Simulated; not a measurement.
## A series of single points on AlCo

System: AlCo (P4/mmm, 2 atoms in the cell).
Method: DFT PBE, scalar-relativistic, plane waves, PAW, no spin polarisation.

The 9 runs differ only in the geometry, by a strain of the cell at fixed fractional positions. Against run 5, the strain is εxx = η. The structure derives from a Materials Project entry.

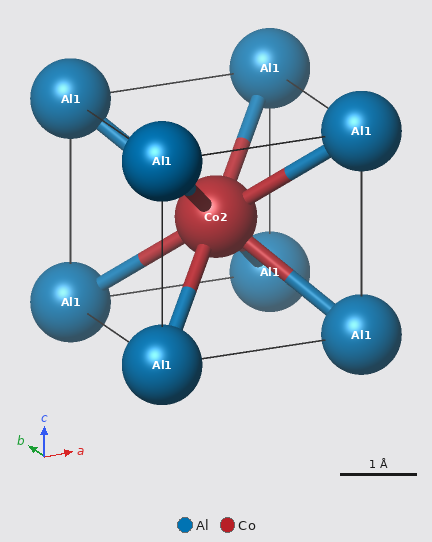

Figure 1. The structure of run 5 (ball-and-stick view of the cell of the calculation, seen slightly off an axis; atoms are numbered from 1 in the order of the input).

## Input of run 5
```yaml
crystal:
  lattice:
    - [2.9231999696, 0.0, 0.0]
    - [0.0, 2.8519024094, 0.0]
    - [0.0, 0.0, 2.8519024094]
  atoms:
    - { symbol: Al, position: [0.0, 0.0, 0.0] }
    - { symbol: Co, position: [0.5, 0.5, 0.5] }
basis:
  ecutwfc: 420
kpoints:
  mp_grid: { grid: [22, 22, 22] }
hamiltonian:
  xc: pbe
scf:
  occupations: { method: gaussian, width: 0.15 }
output:
  forces: true
  stress: true
  eigenvalues: true
```

Command:
```bash
dft run input.yaml --threads 1 --pin off --max-ram 2560MiB --backend cpu --events-out ev --progress --plain --runs-dir out
```

Run 7 differs from it as follows:
```diff
-    - [2.9231999696, 0.0, 0.0]
+    - [3.0657950901, 0.0, 0.0]
```

## Results, with one run withheld

| run | strain parameter η (%) | free energy per atom, from the lowest run given (meV) | pressure (GPa) |
| --- | --- | --- | --- |
| 1 | −12.1951 | 140.14 | 25.73 |
| 2 | −9.7561 | 70.12 | 17.59 |
| 3 | −7.3171 | 25.39 | 10.72 |
| 4 | −4.8780 | 1.41 | 4.92 |
| 5 | 0.0000 | 0.00 | −4.08 |
| 6 | 2.4390 | 15.53 | −7.57 |
| 7 | 4.8780 | ? | ? |
| 8 | 6.0976 | 53.12 | −11.90 |
| 9 | 7.3171 | 68.82 | −13.14 |

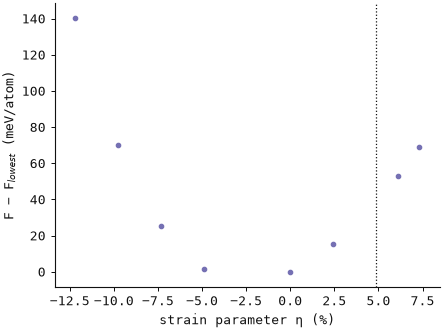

Figure 2. Free energy per atom of the runs given; the dotted line marks run 7.

Fit the runs given and predict run 7.

A cubic polynomial in the coordinate, fitted to the 8 runs given, misses them by at most 0.73 meV per atom. With x = η + 2.2866, it reads F = −6.7949 + 0.26723 x + 1.1463 x² − 0.037628 x³ (meV per atom). At run 7 it gives 40.12 meV per atom, and the run itself gives 38.91. The fit has its minimum at η = −2.4025 %. So low a polynomial doesn't follow these energies more closely.

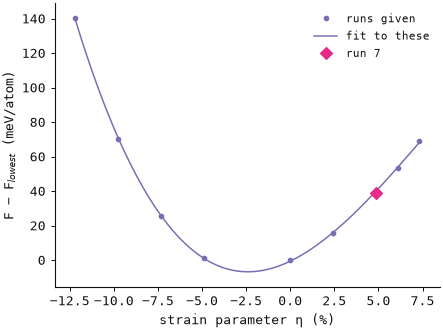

Figure 3. The fit and the withheld run.

## Output, shortened to warnings, some set-up lines, iterations and results (run 7)
```
Basis set: ecut = 420 eV, 479 PW (Γ), exchange–correlation on 48×40×40 points (8 copies of the dense FFT grid, shifted against one another)
Symmetry: 16 space group operations
k-points: 936 of 10648
Initial density: superposition of atomic densities (neutral atoms: chi_scale 0, normalization atom), corrected by the library's trained network
[...]
SCF iter   1: F=—  HF=-5664.753802 eV  |F-HF|=—  |Δ(HF+E_count)|=         —  Δρ=5.77e-3  dr2=5.73e-3  ethr=1.77e-3  ⟨swp⟩=4.1  Hψ=60123  notcnv=0
SCF iter   2: F=—  HF=-5664.753567 eV  |F-HF|=—  |Δ(HF+E_count)|=   2.35e-4  Δρ=3.17e-3  dr2=1.90e-3  ethr=2.87e-5  ⟨swp⟩=1.0  Hψ=20652  notcnv=0
SCF iter   3: F=—  HF=-5664.753421 eV  |F-HF|=—  |Δ(HF+E_count)|=   1.46e-4  Δρ=3.47e-4  dr2=2.19e-5  ethr=9.51e-6  ⟨swp⟩=1.0  Hψ=13123  notcnv=0
SCF iter   4: F=—  HF=-5664.753442 eV  |F-HF|=—  |Δ(HF+E_count)|=   2.09e-5  Δρ=9.59e-5  dr2=5.15e-7  ethr=1.10e-7  ⟨swp⟩=2.2  Hψ=17716  notcnv=0
SCF iter   5: F=-5664.753442 eV  HF=-5664.753442 eV  |F-HF|=7.17e-8  |Δ(HF+E_count)|=   2.99e-7  Δρ=3.52e-5  dr2=7.13e-8  ethr=2.58e-9  ⟨swp⟩=2.4  Hψ=20297  notcnv=0
SCF iter   6: F=-5664.753442 eV  HF=-5664.753442 eV  |F-HF|=6.91e-9  |Δ(HF+E_count)|=   3.54e-8  Δρ=9.09e-6  dr2=8.76e-9  ethr=3.56e-10  ⟨swp⟩=2.6  Hψ=46298  notcnv=0
SCF 1 converged in 6 iterations: F = -5664.753442 eV  dr2 = 8.76e-9
SCF converged after 6 iterations
Free energy (F): -5664.753442 eV
Harris-Foulkes:  -5664.753442 eV  (|F-HF|=6.91e-9)
Internal energy: -5664.741086 eV  (E = F + TS)
E sigma→0 (E₀):  -5664.747264 eV
Entropy (-TS):   -0.012356 eV (-6.178 meV/atom)
Fermi energy:    13.122454 eV
--- Per-component energies (eV) ---
  E_band       = -305.212360
  E_kinetic    = 479.907116
  E_local      = -3768.290846  (includes V_loc(G=0)·N_el)
  E_nonlocal   = 466.563766
  E_hartree    = 1624.174962
  E_xc         = -199.407452
  E_vxc        = -235.033143  (∫ρ·V_xc dr)
  E_paw        = -1984.885691  (= ΣΔE_a)
  E_vpaw       = -496.716461  (= ΣTr[D̂ρ^β])
  E_aug_tail   = 0.000079  (compensation charges beyond the density's cutoff)
  E_ewald      = -2282.803020
  E_smearing   = -0.012356  (= −TS)
  E_closure    = -0.000000  (closes the sum)
  Σ components = -5664.753442   (vs F -5664.753442, Δ=0.00e0)
--- Forces (eV/Å), atoms counted from 1 ---
  atom   1  Al     0.00000000    -0.00000000     0.00000000
  atom   2  Co     0.00000000     0.00000000     0.00000000
  max |Σ_I F_I| component: 3.79e-29 eV/Å
--- Stress (GPa, compression-positive) ---
      -14.828723      -0.000000       0.000000
       -0.000000      -8.432971       0.000000
        0.000000       0.000000      -8.432971
  P = ⅓ Tr σ = -10.5649 GPa (-105.649 kbar)
```

Notes: The run has no spin polarisation, so a magnetic state may lie lower.

Time and hardware: 9 timed runs behind this (PBE single point; inputs of 2 atoms) needed 15 to 20 s of wall time each (median 16 s), on one thread of Arm Neoverse V1. The hosts were shared, and the program was a development build.
